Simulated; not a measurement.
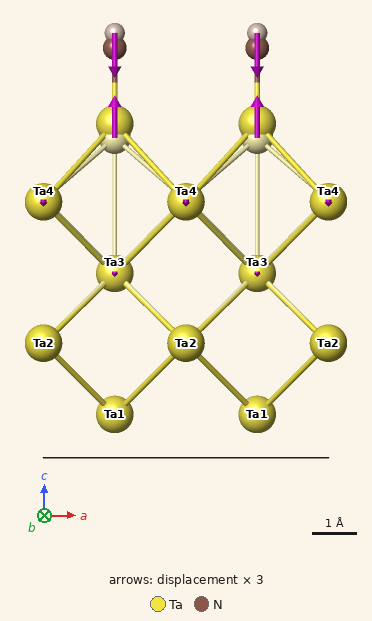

This is a constrained relaxation of a slab of composition Ta5N (cut from the Im-3m phase). The starting structure is drawn faded, the final one solid; purple arrows show the displacements, magnified 3 times.

The picture is a ball-and-stick view of the 2 × 2 repeat of the cell, outlined in the plane, without the vacuum, seen along the b axis.

Case: N put at a top Ta site. The slab is the (1 0 0) face of Ta with N on it. 2 atoms are held fixed.

All numbers below come from DFT PBEsol, scalar-relativistic, plane waves, PAW. Settings: plane-wave cutoff 420 eV; k-point mesh 9 × 9 × 1; occupations gaussian; smearing width 0.1 eV; no spin polarisation; dipole correction; atoms relaxed in a fixed cell; force threshold 0.03 eV/Å; at most 70 steps.

Q: What did the optimiser do to the structure, and how much energy did it gain?

A: After 5 geometry steps the energy has fallen by 2.628 eV per cell of the calculation. The largest force component left free by the constraints goes from 5.1 to 0.019 eV/Å. The largest move is that of the N atom, 0.35 Å along the normal (−c). Largest moves by element: N 0.35 Å, Ta 0.33 Å. The lattice vectors keep their values. Some distances before and after: N–Ta 2.420 → 1.744 Å, Ta–Ta 3.077 → 3.446 Å, Ta–Ta 2.715 → 2.935 Å, Ta–Ta 3.313 → 3.255 Å. Among the angles between lasting bonds that change: Ta–Ta–Ta 117.4° → 104.5°, Ta–Ta–N 121.3° → 127.8°, Ta–Ta–Ta 74.3° → 68.0°.

Limits of the set-up: the periodic images lie only 3.3 Å apart, so the values are limited by the cell's size.

Time and hardware: the PBEsol relaxation behind this (6 atoms in its input) needed 89 s (wall time) on one thread of Arm Neoverse V2, with a peak memory of 0.51 GiB. Launch command: `dft run input.yaml --threads 1 --pin off --max-ram 2560MiB --backend cpu --events-out ev --progress --plain --runs-dir out`. The host was shared, and the program was a development build.
